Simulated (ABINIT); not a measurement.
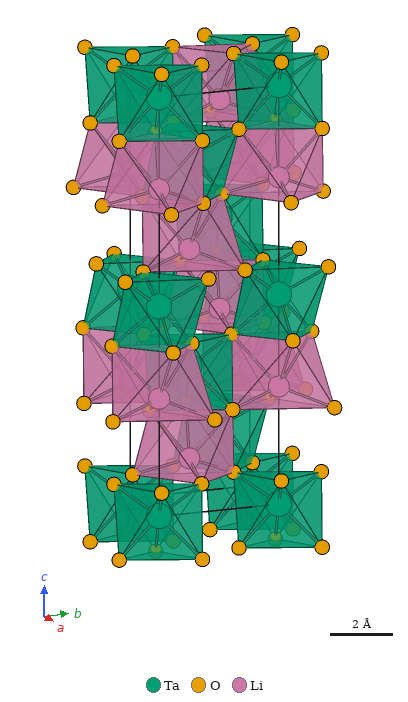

**Figure 1.** The structure (polyhedral view of the cell 3 times as large as that of the calculation, set on its symmetry axes, seen slightly off an axis; polyhedra are completed across the faces of the cell).

## Run report: LiTaO3, band-structure run (part 1 of 4)

System: LiTaO3 (R3c, 10 atoms in the cell).
Method: Kohn-Sham DFT of a periodic cell, r2SCAN, JTH PAW PBE v2.0, no spin polarisation (ABINIT 10.8.3).

The structure derives from an entry of the Crystallography Open Database.

**The input**
```
# Datasets: ground state, then fixed potential
ndtset 2

# Pseudopotentials
pp_dirpath "./"
pseudos "Ta.GGA_PBE-JTH.xml, O.GGA_PBE-JTH.xml, Li.GGA_PBE-JTH.xml"

# Structure
acell 3*1.0 Angstrom
rprim
     2.5770000000     1.4878316437     4.5943333333
    -2.5770000000     1.4878316437     4.5943333333
     0.0000000000    -2.9756632874     4.5943333333
ntypat 3
znucl 73 8 3
natom 10
typat 1 1 2 2 2 2 2 2 3 3
xcart
     0.0000000000     0.0000000000    12.9996061021
     0.0000000000     0.0000000000    26.0226536899
    -3.1033928827     0.4172687139    11.2050301445
     1.9130617478     2.4789827174    11.2050301445
     1.1903311349    -2.8962514313    11.2050301445
     2.9567624753    -0.3326116088    15.5460460071
    -1.1903311349     2.7269372210    15.5460460071
    -1.7664313405    -2.3943256122    15.5460460071
     0.0000000000     0.0000000000     5.7093040625
     0.0000000000     0.0000000000    18.7323516502

# Plane-wave basis
ecut 28.0
pawecutdg 50.0
pawovlp 30

# Exchange and correlation
ixc -497498
usekden 1
pawxcdev 0

# Bands and occupations
occopt 3
tsmear 0.05 eV

# SCF cycle
nstep 100

# Output
iomode 3
prtwf 0
prteig 0
prtebands 0
enunit 1
prtden1 1
prtkden1 1
prtvha1 1
prtvclmb1 1
prtpot1 1

# Dataset 1
kptopt1 1
ngkpt1 3 3 3
nshiftk1 1
shiftk1 0.0 0.0 0.0
nband1 41
tolvrs1 1.0e-7

# Dataset 2: bands along G-L-B1
iscf2 -2
getden2 1
getkden2 1
nband2 47
nbdbuf2 4
tolwfr2 1.0e-11
kptopt2 -2
ndivsm2 5
prteig2 1
prtvol2 -3
kptbounds2
     0.0000000000     0.0000000000     0.0000000000
     0.5000000000     0.0000000000     0.0000000000
     0.5000000000     0.2365818210    -0.2365818210
```

Command:
```bash
abinit run.abi > log 2>&1
```

**Log**
```
.Version 10.8.3 of ABINIT
 DATASET    1 : space group R3 c (#161); Bravais hR (rhombohedral)
================================================================================
 Values of the parameters that define the memory need for DATASET  1.
     intxc =       0    ionmov =       0      iscf =      17    lmnmax =      18
     lnmax =       6     mgfft =      50  mpssoang =       3    mqgrid =    3001
     natom =      10  nloc_mem =       2    nspden =       1   nspinor =       1
    nsppol =       1      nsym =       6    n1xccc =       1    ntypat =       3
    occopt =       3   xclevel =       2
       mpw =        5054          nfft =      125000          nkpt =           6
 PAW method is used; the additional fine FFT grid is defined by:
   mgfftf=        72    nfftf =    373248
================================================================================
================================================================================

 DATASET    2 : space group R3 c (#161); Bravais hR (rhombohedral)
================================================================================
 Values of the parameters that define the memory need for DATASET  2.
     intxc =       0    ionmov =       0      iscf =      -2    lmnmax =      18
     lnmax =       6     mgfft =      50  mpssoang =       3    mqgrid =    3001
     natom =      10  nloc_mem =       2    nspden =       1   nspinor =       1
    nsppol =       1      nsym =       6    n1xccc =       1    ntypat =       3
    occopt =       3   xclevel =       2
       mpw =        5062          nfft =      125000          nkpt =          12
 PAW method is used; the additional fine FFT grid is defined by:
   mgfftf=        72    nfftf =    373248
================================================================================
================================================================================

--------------------------------------------------------------------------------
------------- Echo of variables that govern the present computation ------------
--------------------------------------------------------------------------------
 -outvars: echo values of preprocessed input variables --------
            acell      1.8897261259E+00  1.8897261259E+00  1.8897261259E+00 Bohr
              amu      1.80947900E+02  1.59994000E+01  6.94100000E+00
             ecut      2.80000000E+01 Hartree
           enunit           1
           getden1          0
           getden2          1
          getkden1          0
          getkden2          1
             iscf1         17
             iscf2         -2
              ixc     -497498
           jdtset        1    2
           kptopt1          1
           kptopt2         -2
         kptrlatt        3    0    0      0    3    0      0    0    3
          kptrlen1     2.92189454E+01
          kptrlen2     3.00000000E+01
            natom          10
            nband1         41
            nband2         47
           nbdbuf1          0
           nbdbuf2          4
           ndtset           2
           ndivsm1          0
           ndivsm2          5
            ngfft          50      50      50
          ngfftdg          72      72      72
             nkpt1          6
             nkpt2         12
            nstep         100
             nsym           6
           ntypat           3
           occopt           3
        pawecutdg      5.00000000E+01 Hartree
          pawovlp      3.0000000000E+01
         pawxcdev           0
        prtebands           0
           prteig1          0
           prteig2          1
          prtkden           1
           prtpot1          1
           prtpot2          0
         prtvclmb1          1
         prtvclmb2          0
           prtvha1          1
           prtvha2          0
           prtvol1          0
           prtvol2         -3
            prtwf           0
            rprim      2.5770000000E+00  1.4878316437E+00  4.5943333333E+00
                      -2.5770000000E+00  1.4878316437E+00  4.5943333333E+00
                       0.0000000000E+00 -2.9756632874E+00  4.5943333333E+00
           shiftk1     0.00000000E+00  0.00000000E+00  0.00000000E+00
           shiftk2     5.00000000E-01  5.00000000E-01  5.00000000E-01
          spgroup         161
           tolvrs1     1.00000000E-07
           tolvrs2     0.00000000E+00
           tolwfr1     0.00000000E+00
           tolwfr2     1.00000000E-11
           tsmear      1.83746611E-03 Hartree
            typat      1  1  2  2  2  2  2  2  3  3
          usekden           1
           useylm           1
           xangst      1.0902139663E-16 -6.6267058652E-17  6.8790952906E+00
                      -7.4877908522E-17  7.3371730430E-17  1.3770595291E+01
                      -1.6422447898E+00  2.2080909459E-01  5.9294465928E+00
                       1.0123486802E+00  1.3118211599E+00  5.9294465928E+00
                       6.2989610958E-01 -1.5326302545E+00  5.9294465928E+00
                       1.5646513198E+00 -1.7601048383E-01  8.2266132595E+00
                      -6.2989610958E-01  1.4430330329E+00  8.2266132595E+00
                      -9.3475521024E-01 -1.2670225491E+00  8.2266132595E+00
                      -1.4953720876E-17  4.8010832065E-17  3.0212335933E+00
                      -6.0928547165E-17 -3.4580415315E-17  9.9127335932E+00
            xcart      2.0602058150E-16 -1.2522659202E-16  1.2999606093E+01
                      -1.4149873999E-16  1.3865247590E-16  2.6022653690E+01
                      -3.1033928843E+00  4.1726871488E-01  1.1205030139E+01
                       1.9130617495E+00  2.4789827183E+00  1.1205030139E+01
                       1.1903311349E+00 -2.8962514332E+00  1.1205030139E+01
                       2.9567624770E+00 -3.3261160973E-01  1.5546046004E+01
                      -1.1903311349E+00  2.7269372229E+00  1.5546046004E+01
                      -1.7664313421E+00 -2.3943256132E+00  1.5546046004E+01
                      -2.8258437018E-17  9.0727323679E-17  5.7093040537E+00
                      -1.1513826739E-16 -6.5347514266E-17  1.8732351650E+01
             xred      4.9909999932E-01  4.9909999932E-01  4.9909999932E-01
                       9.9909999932E-01  9.9909999932E-01  9.9909999932E-01
                       1.3629999957E-01  7.7356999947E-01  3.8072999941E-01
                       7.7356999947E-01  3.8072999941E-01  1.3629999957E-01
                       3.8072999941E-01  1.3629999957E-01  7.7356999947E-01
                       8.8072999941E-01  2.7356999947E-01  6.3629999957E-01
                       6.3629999957E-01  8.8072999941E-01  2.7356999947E-01
                       2.7356999947E-01  6.3629999957E-01  8.8072999941E-01
                       2.1919999951E-01  2.1919999951E-01  2.1919999951E-01
                       7.1919999951E-01  7.1919999951E-01  7.1919999951E-01
            znucl       73.00000    8.00000    3.00000

================================================================================

 chkinp: Checking input parameters for consistency, jdtset=   1.

 chkinp: Checking input parameters for consistency, jdtset=   2.

================================================================================
== DATASET  1 ==================================================================

--- !DatasetInfo
iteration_state: {dtset: 1, }
dimensions: {natom: 10, nkpt: 6, mband: 41, nsppol: 1, nspinor: 1, nspden: 1, mpw: 5054, }
cutoff_energies: {ecut:  28.0, pawecutdg:  50.0, }
electrons: {nelect:   6.80000000E+01, charge:   0.00000000E+00, occopt:   3.00000000E+00, tsmear:   1.83746611E-03, }
meta: {optdriver: 0, ionmov: 0, optcell: 0, iscf: 17, paral_kgb: 0, }
...

 Real(R)+Recip(G) space primitive vectors, cartesian coordinates (Bohr,Bohr^-1):
 R(1)=  4.8698242  2.8115943  8.6820317  G(1)=  0.1026731  0.0592783  0.0383935
 R(2)= -4.8698242  2.8115943  8.6820317  G(2)= -0.1026731  0.0592783  0.0383935
 R(3)=  0.0000000 -5.6231887  8.6820317  G(3)=  0.0000000 -0.1185567  0.0383935
 Unit cell volume ucvol=  7.1324472E+02 bohr^3
 Angles (23,13,12)=  5.61709503E+01  5.61709503E+01  5.61709503E+01 degrees

 Coarse grid specifications (used for wave-functions):

 getcut: wavevector=  0.0000  0.0000  0.0000  ngfft=  50  50  50
         ecut(hartree)=     28.000   => boxcut(ratio)=   2.02929

 Fine grid specifications (used for densities):

 getcut: wavevector=  0.0000  0.0000  0.0000  ngfft=  72  72  72
         ecut(hartree)=     50.000   => boxcut(ratio)=   2.18673

--- Pseudopotential description ------------------------------------------------
- pspini: atom type   1  psp file is ./Ta.GGA_PBE-JTH.xml
 Pseudopotential format is: paw10
 basis_size (lnmax)=  6 (lmn_size= 18), orbitals=   0   0   1   1   2   2
 Spheres core radius: rc_sph= 2.41973345
 Shapefunction is SIN type: shapef(r)=[sin(pi*r/rshp)/(pi*r/rshp)]**2
 Radius for shape functions =  2.11065461
 Compensation charge density is not taken into account in XC energy/potential

- pspini: atom type   2  psp file is ./O.GGA_PBE-JTH.xml
 Pseudopotential format is: paw10
 basis_size (lnmax)=  4 (lmn_size=  8), orbitals=   0   0   1   1
 Spheres core radius: rc_sph= 1.41465230
 Shapefunction is SIN type: shapef(r)=[sin(pi*r/rshp)/(pi*r/rshp)]**2
 Radius for shape functions =  1.20231231
 Compensation charge density is not taken into account in XC energy/potential

- pspini: atom type   3  psp file is ./Li.GGA_PBE-JTH.xml
 Pseudopotential format is: paw10
 basis_size (lnmax)=  5 (lmn_size=  9), orbitals=   0   0   0   1   1
 Spheres core radius: rc_sph= 1.60264751
 Shapefunction is BESSEL type: shapef(r,l)=aa(1,l)*jl(q(1,l)*r)+aa(2,l)*jl(q(2,l)*r)
 Radius for shape functions =  1.30023672
 Compensation charge density is not taken into account in XC energy/potential

   1.31114824E+04                                ecore*ucvol(ha*bohr**3)
--------------------------------------------------------------------------------

================================================================================

--- !BeginCycle
iteration_state: {dtset: 1, }
solver: {iscf: 17, nstep: 100, nline: 4, wfoptalg: 10, }
tolerances: {tolvrs: 1.00E-07, }
...

     iter   Etot(hartree)      deltaE(h)  residm     nres2
 ETOT  1  -134.01922031628    -1.340E+02 5.112E+00 4.191E+01
 ETOT  2  -146.25533173242    -1.224E+01 1.819E-01 6.620E+02
 ETOT  3  -145.74352236060     5.118E-01 3.171E-02 3.235E+02
 ETOT  4  -145.64979102710     9.373E-02 5.399E-03 2.293E+02
 ETOT  5  -145.36511050317     2.847E-01 2.401E-02 1.634E+01
 ETOT  6  -145.38892189165    -2.381E-02 5.056E-03 3.252E-01
 ETOT  7  -145.39068630239    -1.764E-03 4.022E-03 1.338E+00
 ETOT  8  -145.38965294660     1.033E-03 2.214E-03 8.702E-02
 ETOT  9  -145.38962318899     2.976E-05 1.671E-03 6.576E-03
 ETOT 10  -145.38961386907     9.320E-06 9.587E-04 1.651E-03
 ETOT 11  -145.38961558012    -1.711E-06 4.798E-04 1.399E-03
 ETOT 12  -145.38961316036     2.420E-06 2.527E-04 5.172E-05
 ETOT 13  -145.38961333953    -1.792E-07 1.172E-04 1.808E-05
 ETOT 14  -145.38961332464     1.489E-08 9.115E-05 9.479E-07
 ETOT 15  -145.38961332601    -1.365E-09 4.164E-05 3.892E-07
 ETOT 16  -145.38961332580     2.116E-10 4.373E-05 1.054E-08

 At SCF step   16       nres2   =  1.05E-08 < tolvrs=  1.00E-07 =>converged.

Result for kinetic energy density :

--------------------------------------------------------------------------------
 Total kinetic energy density [Ha/Bohr^3]
)     Maximum=    2.7912E+00  at reduced coord.    0.2778    0.6389    0.8750
)     Minimum=    1.6156E-03  at reduced coord.    0.3333    0.3194    0.3194
   Integrated=    6.0511E+01
--------------------------------------------------------------------------------

 Cartesian components of stress tensor (hartree/bohr^3)
  sigma(1 1)=  2.53721848E-05  sigma(3 2)=  0.00000000E+00
  sigma(2 2)=  2.53721849E-05  sigma(3 1)=  0.00000000E+00
  sigma(3 3)=  2.09740829E-05  sigma(2 1)=  0.00000000E+00

--- !ResultsGS
iteration_state: {dtset: 1, }
comment   : Summary of ground state results
lattice_vectors:
- [  4.8698242,   2.8115943,   8.6820317, ]
- [ -4.8698242,   2.8115943,   8.6820317, ]
- [  0.0000000,  -5.6231887,   8.6820317, ]
lattice_lengths: [  10.34398,   10.34398,   10.34398, ]
lattice_angles: [ 56.171,  56.171,  56.171, ] # degrees, (23, 13, 12)
lattice_volume:   7.1324472E+02
convergence: {deltae:  2.116E-10, res2:  1.054E-08, residm:  4.373E-05, diffor: null, }
etotal    :  -1.45389613E+02
entropy   :   0.00000000E+00
fermie    :   6.22124492E-02
cartesian_stress_tensor: # hartree/bohr^3
- [  2.53721848E-05,   0.00000000E+00,   0.00000000E+00, ]
- [  0.00000000E+00,   2.53721849E-05,   0.00000000E+00, ]
- [  0.00000000E+00,   0.00000000E+00,   2.09740829E-05, ]
pressure_GPa:  -7.0334E-01
xred      :
- [  4.9910E-01,   4.9910E-01,   4.9910E-01, Ta]
- [  9.9910E-01,   9.9910E-01,   9.9910E-01, Ta]
- [  1.3630E-01,   7.7357E-01,   3.8073E-01,  O]
- [  7.7357E-01,   3.8073E-01,   1.3630E-01,  O]
- [  3.8073E-01,   1.3630E-01,   7.7357E-01,  O]
- [  8.8073E-01,   2.7357E-01,   6.3630E-01,  O]
- [  6.3630E-01,   8.8073E-01,   2.7357E-01,  O]
- [  2.7357E-01,   6.3630E-01,   8.8073E-01,  O]
- [  2.1920E-01,   2.1920E-01,   2.1920E-01, Li]
- [  7.1920E-01,   7.1920E-01,   7.1920E-01, Li]
cartesian_forces: # hartree/bohr
- [ -3.40650818E-20,   2.91108169E-20,   1.87457470E-03, ]
- [ -3.40650818E-20,   2.91108169E-20,   1.87457470E-03, ]
- [ -5.17999952E-04,  -5.89590613E-04,  -2.16466653E-04, ]
- [ -2.51600473E-04,   7.43396424E-04,  -2.16466653E-04, ]
- [  7.69600425E-04,  -1.53805811E-04,  -2.16466653E-04, ]
- [  2.51600473E-04,   7.43396424E-04,  -2.16466653E-04, ]
- [ -7.69600425E-04,  -1.53805811E-04,  -2.16466653E-04, ]
- [  5.17999952E-04,  -5.89590613E-04,  -2.16466653E-04, ]
- [ -5.90727633E-20,   9.43721318E-20,  -1.22517474E-03, ]
- [ -5.90727633E-20,   9.43721318E-20,  -1.22517474E-03, ]
force_length_stats: {min:   8.14124593E-04, max:   1.87457470E-03, mean:   1.10842464E-03, }
...

 Integrated electronic density in atomic spheres:
 ------------------------------------------------
 Atom  Sphere_radius  Integrated_density
    1        2.41973         10.69923628
    2        2.41973         10.69923628
    3        1.41465          4.63596420
    4        1.41465          4.63596420
    5        1.41465          4.63596420
    6        1.41465          4.63596420
    7        1.41465          4.63596420
    8        1.41465          4.63596420
    9        1.60265          2.07016191
   10        1.60265          2.07016191

================================================================================

 ----iterations are completed or convergence reached----
```

Cost: the r2SCAN band structure behind this (10 atoms in its input) needed 9.7 min of wall time on one thread of Arm Neoverse V2. The host was shared, so the time is rough.
